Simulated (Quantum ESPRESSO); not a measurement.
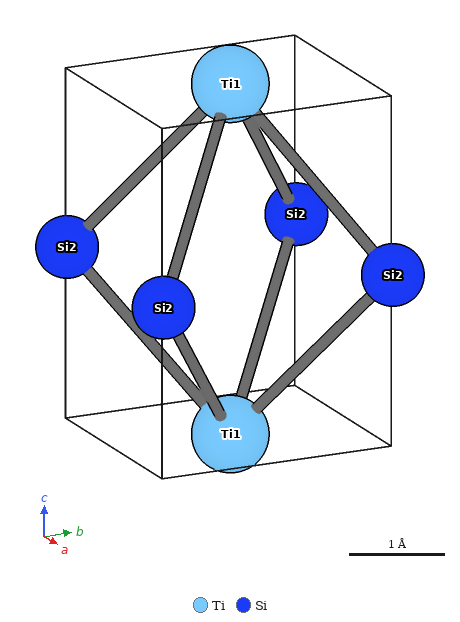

Fig. 1: The structure (ball-and-stick view of the cell of the calculation, seen slightly off an axis; atoms are numbered from 1 in the order of the input). An atom can appear more than once, as a periodic image.

**Single-point calculation, with input and output: TiSi**

- system: TiSi (P1, 2 atoms in the cell)
- method: Kohn-Sham DFT of a periodic cell, PBEsol, GBRV 1.5 PBEsol, no spin polarisation (Quantum ESPRESSO 7.5)

The structure derives from a Materials Project entry.

Input
```
&CONTROL
  calculation = 'scf'
  prefix = 'pwscf'
  outdir = './tmp'
  pseudo_dir = './pseudo'
  tprnfor = .true.
  tstress = .true.
  disk_io = 'nowf'
/
&SYSTEM
  ibrav = 0
  nat = 2
  ntyp = 2
  ecutwfc = 45
  ecutrho = 360
  nbnd = 14
  occupations = 'smearing'
  smearing = 'fd'
  degauss = 0.00367493
/
&ELECTRONS
  conv_thr = 4d-10
  electron_maxstep = 120
  mixing_beta = 0.5
/
ATOMIC_SPECIES
Ti    47.8670 ti_pbesol_v1.4.uspp.F.UPF
Si    28.0850 si_pbesol_v1.uspp.F.UPF
CELL_PARAMETERS angstrom
   1.8161780000   -2.1176240000    0.0000000000
   1.8161780000    2.1176240000    0.0000000000
   0.0000000000    0.0000000000    3.8039340000
ATOMIC_POSITIONS crystal
Ti     0.4995610000    0.5087900000   -0.0065090000
Si     0.0071510000    0.0041520000    0.4894810000
K_POINTS automatic
10 10 7 0 0 0
```

Machine: 2 threads of Arm Neoverse V1, 24 GiB of memory available, shared host.

Launch command:
```bash
OMP_NUM_THREADS=1 mpirun -n 2 pw.x -nk 2 -in pw.in > pw.out
```

Log
```
This program is part of the open-source Quantum ESPRESSO suite
     for quantum simulation of materials; please cite
         "P. Giannozzi et al., J. Phys.:Condens. Matter 21 395502 (2009);
         "P. Giannozzi et al., J. Phys.:Condens. Matter 29 465901 (2017);
         "P. Giannozzi et al., J. Chem. Phys. 152 154105 (2020);
          URL
     in publications or presentations arising from this work. More details at

     K-points division:     npool     =       2
     Subspace diagonalization in iterative solution of the eigenvalue problem:
     a serial algorithm will be used

     G-vector sticks info
     --------------------
     sticks:   dense  smooth     PW     G-vecs:    dense   smooth      PW
     Sum         781     399    133                22771     8065    1541

     Using Slab Decomposition

     bravais-lattice index     =            0
     lattice parameter (alat)  =       5.2719  a.u.
     unit-cell volume          =     197.4544 (a.u.)^3
     number of atoms/cell      =            2
     number of atomic types    =            2
     number of electrons       =        16.00
     number of Kohn-Sham states=           14
     kinetic-energy cutoff     =      45.0000  Ry
     charge density cutoff     =     360.0000  Ry
     scf convergence threshold =      4.0E-10
     mixing beta               =       0.5000
     number of iterations used =            8  plain     mixing
     Exchange-correlation= SLA  PW   PSX  PSC
                           (   1   4  10   8   0   0   0)

     celldm(1)=   5.271907  celldm(2)=   0.000000  celldm(3)=   0.000000
     celldm(4)=   0.000000  celldm(5)=   0.000000  celldm(6)=   0.000000

     crystal axes: (cart. coord. in units of alat)
               a(1) = (   0.651013  -0.759067   0.000000 )
               a(2) = (   0.651013   0.759067   0.000000 )
               a(3) = (   0.000000   0.000000   1.363528 )

     reciprocal axes: (cart. coord. in units 2 pi/alat)
               b(1) = (  0.768034 -0.658704  0.000000 )
               b(2) = (  0.768034  0.658704 -0.000000 )
               b(3) = ( -0.000000  0.000000  0.733392 )

     PseudoPot. # 1 for Ti read from file:
     ti_pbesol_v1.4.uspp.F.UPF
     Pseudo is Ultrasoft + core correction, Zval = 12.0
     Generated by new atomic code, or converted to UPF format
     Using radial grid of  851 points,  6 beta functions with:
                l(1) =   0
                l(2) =   0
                l(3) =   1
                l(4) =   1
                l(5) =   2
                l(6) =   2
     Q(r) pseudized with  6 coefficients,  rinner =    1.000   1.000   1.000
                                                       1.000   1.000

     PseudoPot. # 2 for Si read from file:
     si_pbesol_v1.uspp.F.UPF
     Pseudo is Ultrasoft + core correction, Zval =  4.0
     Generated by new atomic code, or converted to UPF format
     Using radial grid of  899 points,  6 beta functions with:
                l(1) =   0
                l(2) =   0
                l(3) =   1
                l(4) =   1
                l(5) =   2
                l(6) =   2
     Q(r) pseudized with  8 coefficients,  rinner =    0.900   0.900   0.900
                                                       0.900   0.900

     atomic species   valence    mass     pseudopotential
     Ti               12.00    47.86700     Ti( 1.00)
     Si                4.00    28.08500     Si( 1.00)

     No symmetry found

   Cartesian axes

     site n.     atom                  positions (alat units)
         1        Ti     tau(   1) = (   0.6564494   0.0070054  -0.0088752  )
         2        Si     tau(   2) = (   0.0073584  -0.0022764   0.6674211  )

     number of k points=   352  Fermi-Dirac smearing, width (Ry)=  0.0037

     Number of k-points >= 100: set verbosity='high' to print them.

     Dense  grid:    22771 G-vectors     FFT dimensions: (  32,  32,  45)

     Smooth grid:     8065 G-vectors     FFT dimensions: (  24,  24,  32)

     Check: negative core charge=   -0.000009

     Initial potential from superposition of free atoms

     starting charge      14.9993, renormalised to      16.0000

     negative rho (up, down):  1.279E-03 0.000E+00
     Starting wfcs are   14 randomized atomic wfcs

     Self-consistent Calculation

     iteration #  1     ecut=    45.00 Ry     beta= 0.50
     Davidson diagonalization with overlap
     ethr =  1.00E-02,  avg # of iterations =  3.7

     negative rho (up, down):  1.350E-03 0.000E+00

     total energy              =    -128.67819101 Ry
     estimated scf accuracy    <       0.34548738 Ry

     iteration #  2     ecut=    45.00 Ry     beta= 0.50
     Davidson diagonalization with overlap
     ethr =  2.16E-03,  avg # of iterations =  2.4

     negative rho (up, down):  9.706E-04 0.000E+00

     total energy              =    -128.72578404 Ry
     estimated scf accuracy    <       0.34538361 Ry

     iteration #  3     ecut=    45.00 Ry     beta= 0.50
     Davidson diagonalization with overlap
     ethr =  2.16E-03,  avg # of iterations =  1.4

     negative rho (up, down):  8.031E-04 0.000E+00

     total energy              =    -128.79375036 Ry
     estimated scf accuracy    <       0.01254481 Ry

     iteration #  4     ecut=    45.00 Ry     beta= 0.50
     Davidson diagonalization with overlap
     ethr =  7.84E-05,  avg # of iterations =  2.8

     negative rho (up, down):  6.803E-04 0.000E+00

     total energy              =    -128.79608056 Ry
     estimated scf accuracy    <       0.00019564 Ry

     iteration #  5     ecut=    45.00 Ry     beta= 0.50
     Davidson diagonalization with overlap
     ethr =  1.22E-06,  avg # of iterations =  4.2

     negative rho (up, down):  6.378E-04 0.000E+00

     total energy              =    -128.79612746 Ry
     estimated scf accuracy    <       0.00001442 Ry

     iteration #  6     ecut=    45.00 Ry     beta= 0.50
     Davidson diagonalization with overlap
     ethr =  9.01E-08,  avg # of iterations =  2.2

     negative rho (up, down):  6.331E-04 0.000E+00

     total energy              =    -128.79612947 Ry
     estimated scf accuracy    <       0.00000052 Ry

     iteration #  7     ecut=    45.00 Ry     beta= 0.50
     Davidson diagonalization with overlap
     ethr =  3.26E-09,  avg # of iterations =  2.9

     negative rho (up, down):  6.323E-04 0.000E+00

     total energy              =    -128.79612968 Ry
     estimated scf accuracy    <       0.00000009 Ry

     iteration #  8     ecut=    45.00 Ry     beta= 0.50
     Davidson diagonalization with overlap
     ethr =  5.55E-10,  avg # of iterations =  1.7

     negative rho (up, down):  6.322E-04 0.000E+00

     total energy              =    -128.79612970 Ry
     estimated scf accuracy    <          2.0E-09 Ry

     iteration #  9     ecut=    45.00 Ry     beta= 0.50
     Davidson diagonalization with overlap
     ethr =  1.24E-11,  avg # of iterations =  3.6

     negative rho (up, down):  6.322E-04 0.000E+00

     total energy              =    -128.79612970 Ry
     estimated scf accuracy    <          1.5E-09 Ry

     iteration # 10     ecut=    45.00 Ry     beta= 0.50
     Davidson diagonalization with overlap
     ethr =  9.22E-12,  avg # of iterations =  2.0

     negative rho (up, down):  6.322E-04 0.000E+00

     End of self-consistent calculation

     Number of k-points >= 100: set verbosity='high' to print the bands.

     the Fermi energy is    13.2169 ev

!    total energy              =    -128.79612970 Ry
     estimated scf accuracy    <          1.4E-10 Ry
     smearing contrib. (-TS)   =      -0.00064729 Ry
     internal energy E=F+TS    =    -128.79548241 Ry

     The total energy is F=E-TS. E is the sum of the following terms:
     one-electron contribution =     -46.36336030 Ry
     hartree contribution      =      29.95691526 Ry
     xc contribution           =     -22.31628682 Ry
     ewald contribution        =     -90.07275055 Ry

     convergence has been achieved in  10 iterations

     negative rho (up, down):  6.322E-04 0.000E+00

     Forces acting on atoms (cartesian axes, Ry/au):

     atom    1 type  1   force =     0.00125498   -0.00096367   -0.00481183
     atom    2 type  2   force =    -0.00125498    0.00096367    0.00481183

     Total force =     0.007163     Total SCF correction =     0.000003

     Computing stress (Cartesian axis) and pressure

     negative rho (up, down):  6.322E-04 0.000E+00
          total   stress  (Ry/bohr**3)                   (kbar)     P=      -43.24
  -0.00032414   0.00000002  -0.00000086          -47.68        0.00       -0.13
   0.00000002  -0.00029716   0.00000191            0.00      -43.71        0.28
  -0.00000086   0.00000191  -0.00026048           -0.13        0.28      -38.32

=------------------------------------------------------------------------------=
   JOB DONE.
=------------------------------------------------------------------------------=
```

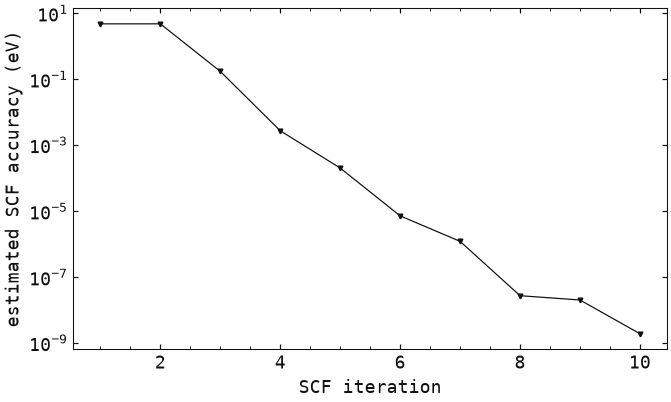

Fig. 2: Convergence of the self-consistent field: estimated SCF accuracy against the iteration. The field takes 10 iterations in all.

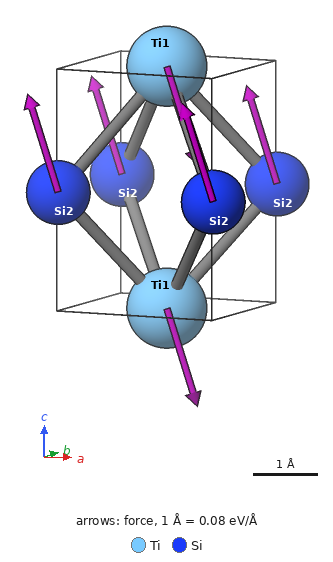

Fig. 3: Forces on the atoms as pink arrows (ball-and-stick view of the cell of the calculation, seen slightly off an axis; atoms are numbered from 1 in the order of the input). The largest act on Ti1 (0.13 eV/Å); Si2 (0.13 eV/Å). The geometry is not a stationary point of this energy.

Results in brief

```json
{"quantity": "outcome", "value": "converged"}
{"quantity": "space group (tolerance 0.01 Å)", "value": "P1 (1)"}
{"quantity": "electrons treated", "value": "16"}
{"quantity": "free energy", "value": "−1752.3606 eV"}
{"quantity": "Fermi energy", "value": "13.217 eV"}
{"quantity": "gap on the k-point mesh", "value": "none (metallic)"}
{"quantity": "pressure", "value": "−4.32 GPa"}
{"quantity": "largest force (length of the vector)", "value": "0.130 eV/Å"}
{"quantity": "wall time", "value": "38 s (CPU time 75 s)"}
{"quantity": "peak memory", "value": "0.26 GiB"}
```

Remarks

Notes on the run: negative rho.
